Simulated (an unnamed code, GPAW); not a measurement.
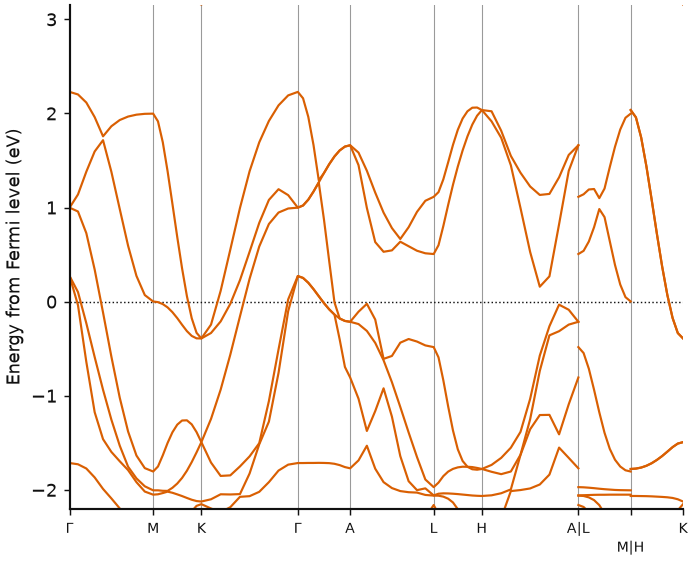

Band structure. Energies are counted from the Fermi level.

Which of these calculations gave it?
A. Au$_{3}$Ag, space group Pm-3m (No. 221), 4 atoms in the cell (cubic a = 4.122 Å); LDA
B. CdI2-type NiTe$_{2}$, space group P-3m1 (No. 164), 3 atoms in the cell, relaxed with r2SCAN+rVV10 (a = 3.844 Å, c = 5.313 Å (hexagonal axes)); PBE, no spin polarisation
C. zincblende GaAs, space group F-43m (No. 216), 2 atoms in the primitive cell (cubic a = 5.654 Å); OLYP+SOC

Answer. B. A metal: bands cross the Fermi level along this path. A hexagonal (primitive) lattice: the path Γ–M–K–Γ–A–L–H–A|L–M|H–K runs through the special points of its Brillouin zone.

unnamed code; PBE, unnamed-code PAW set, no spin polarisation, no spin-orbit coupling, 12×12×6 k mesh, 420 eV cutoff, Fermi-Dirac smearing of 0.02 eV.

Spin-orbit coupling is left out, which matters for Te. The cell was built by a generator and needn't be a form met in nature. Bands are joined in order of energy, so crossings between the computed points show as kinks or gaps.

Time and hardware: 3 timed runs behind this (inputs of 2 to 4 atoms) needed 2.2 to 37 s of wall time each, on 1 to 4 threads of various Arm Neoverse and Intel Xeon processors. The hosts were shared, and the unnamed code was a development build.
